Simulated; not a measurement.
A series of calculations on SrCd

**1. Vibrations**

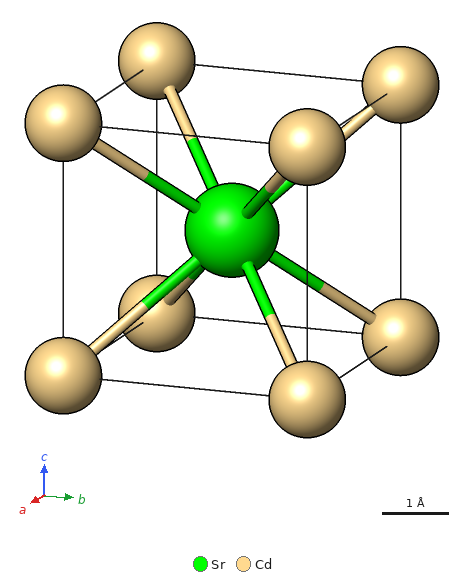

Lattice vibrations of crystalline SrCd, space group Pm-3m (No. 221), at the zone centre. Style: ball-and-stick. Shown: the cell of the calculation, slightly off an axis.

These are results of DFT PBEsol, scalar-relativistic, plane waves, PAW, not measurements. Settings: plane-wave cutoff 420 eV; k-point mesh 10 × 10 × 10; occupations fermi dirac; smearing width 0.15 eV; no spin polarisation.

The frequencies depend somewhat on the k-mesh and the smearing.

### List the optical modes.

The calculation's cell holds 2 atoms, so there are 3 optical modes, in 1 level. The optical modes span T₁u. No level is unstable.

```
level  symmetry  frequency (cm⁻¹)         activity
    1       T₁u               105  infrared-active
```

In this calculation the crystal has no gap, so free carriers would screen its infrared response.

The displacement patterns (one member of each degenerate set):

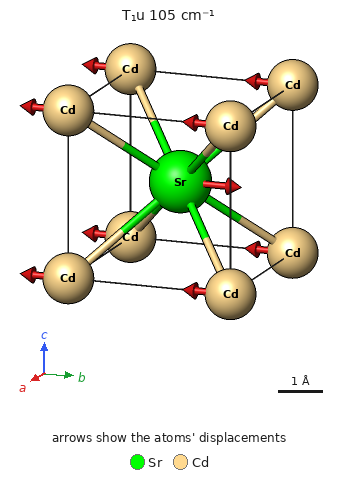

**2. One mode**

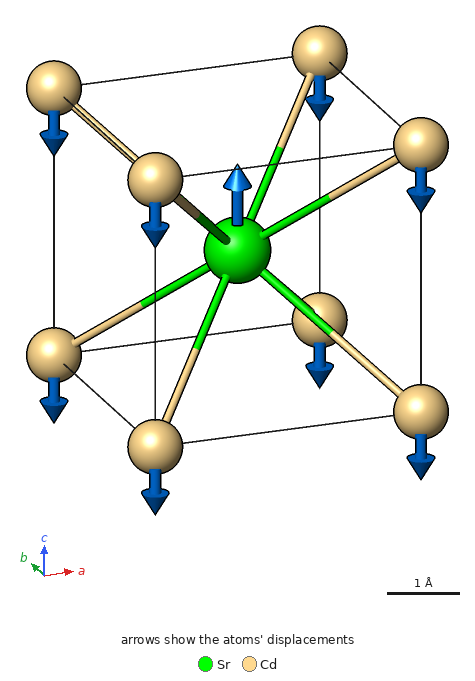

One vibrational mode of solid SrCd at 0.98 times its rest volume at the zone centre. Displacements are drawn as blue arrows; their common scale and sign are arbitrary. The picture is a ball-and-stick view of the cell of the calculation, seen from a free direction.

All numbers below come from DFT PBEsol, scalar-relativistic, plane waves, PAW. Settings: plane-wave cutoff 420 eV; k-point mesh 10 × 10 × 10; occupations fermi dirac; smearing width 0.15 eV; no spin polarisation.

The frequencies depend somewhat on the k-mesh and the smearing.

Question: Give the symmetry, activity and frequency of this mode.

Answer: This is the T₁u mode (triply degenerate; one member of the set is drawn) at 109 cm⁻¹, the only optical level, infrared-active by symmetry. The Sr sublattice moves against the Cd sublattice, along c; the kinetic energy is shared as Sr 56 %, Cd 44 %. In this calculation the crystal has no gap, so free carriers would screen its infrared response.

**3. One mode**

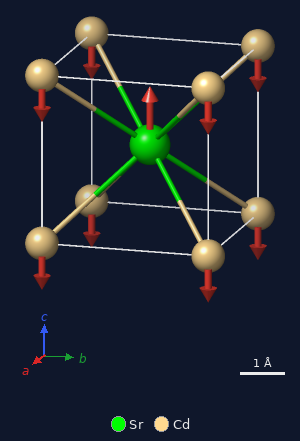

One vibrational mode of solid SrCd at 1.02 times its rest volume at the zone centre. Displacements are drawn as red arrows; their common scale and sign are arbitrary. Style: ball-and-stick. Shown: the cell of the calculation, slightly off an axis.

Level of theory: DFT PBEsol, scalar-relativistic, plane waves, PAW. Settings: plane-wave cutoff 420 eV; k-point mesh 10 × 10 × 10; occupations fermi dirac; smearing width 0.15 eV; no spin polarisation.

The frequencies depend somewhat on the k-mesh and the smearing.

**Give the symmetry, activity and frequency of this mode.**

This is the T₁u mode (triply degenerate; one member of the set is drawn) at 101 cm⁻¹, the only optical level, infrared-active by symmetry. The Sr sublattice moves against the Cd sublattice, along c; the kinetic energy is shared as Sr 56 %, Cd 44 %. In this calculation the crystal has no gap, so free carriers would screen its infrared response.

**4. Softest mode**

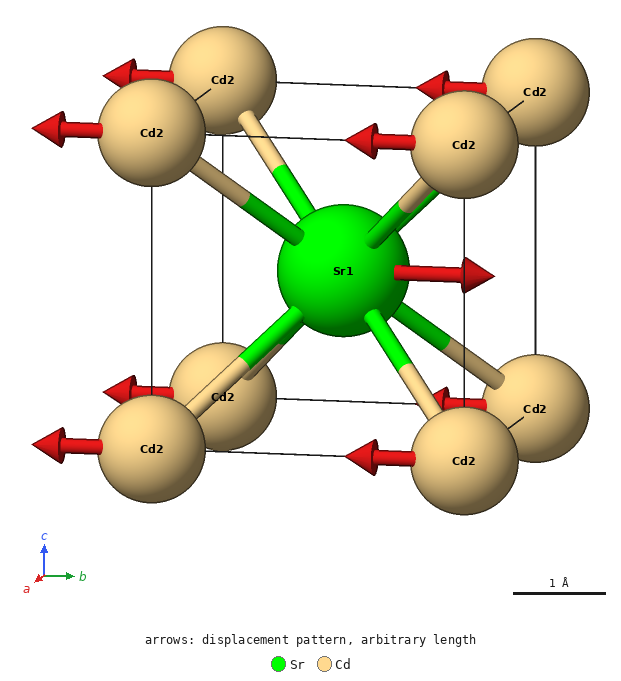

The lowest optical mode of a crystal of SrCd relaxed at 25 GPa, space group Pm-3m (No. 221), at the zone centre. The red arrows are the displacements of the atoms (eigenvector over the root of the mass), of arbitrary overall length and sign. The picture is a ball-and-stick view of the cell of the calculation, seen slightly off an axis.

The calculation used an electronic-structure code, DFT PBEsol, scalar-relativistic, plane waves, PAW. (plane-wave cutoff 420 eV; k-point mesh 12 × 12 × 12; occupations fermi dirac; smearing width 0.15 eV; target pressure 25 GPa; no spin polarisation)

The frequencies depend somewhat on the k-mesh and the smearing.

Is this crystal at a minimum with respect to the drawn distortion?

Answer. Yes: this softest mode has a real frequency, and so have all others here. That speaks for this wave vector alone: the rest of the zone isn't judged here. This is the T₁u mode (triply degenerate; one member of the set is drawn) at 189 cm⁻¹, the only optical level, infrared-active by symmetry. The Sr sublattice moves against the Cd sublattice, along b; the kinetic energy is shared as Sr 56 %, Cd 44 %. In this calculation the crystal has no gap, so free carriers would screen its infrared response.

Cost: 4 timed runs behind this (PBEsol phonon) needed 39 to 48 s of wall time each, on one thread of Arm Neoverse V1 or Arm Neoverse V2. Launch command: `dft run input.yaml --threads 1 --pin off --max-ram 3072MiB --backend cpu --events-out ev --progress --plain --runs-dir out`. The hosts were shared, so the times are rough. The program was a development build.
